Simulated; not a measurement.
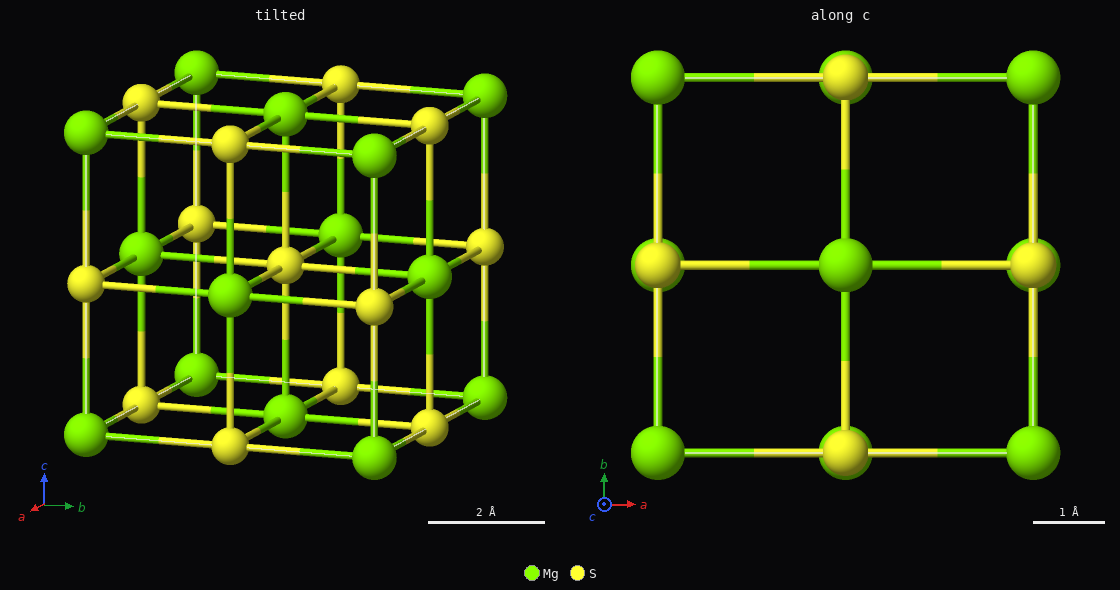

We look at a ball-and-stick model of the crystal slightly off an axis and along the c axis. The outline marks the conventional unit cell. Cell: a = 5.333 Å, b = 5.333 Å, c = 5.333 Å, α = 90.00°, β = 90.00°, γ = 90.00°.

Characterise what is shown.

- The solid is MgS.
- Space group: Fm-3m (No. 225). Lattice: face-centred cubic.
- This arrangement goes by the name rock salt (NaCl type).
- Atoms per cell: 8 (4 Mg, 4 S).
- The Mg atoms are each bonded to six S in an octahedral arrangement at about 2.7 Å. S sits among six Mg in an octahedral arrangement at about 2.7 Å.
- The bonds build a three-dimensional framework.

The cell started as a structure as deposited in the Crystallography Open Database. The cell was then strained or its atoms displaced on purpose. The program was used for an electronic-structure calculation on it.

The PBE single point behind this (2 atoms in its input) took 0.91 s of wall time on one thread (processor not recorded). The program was a development build.
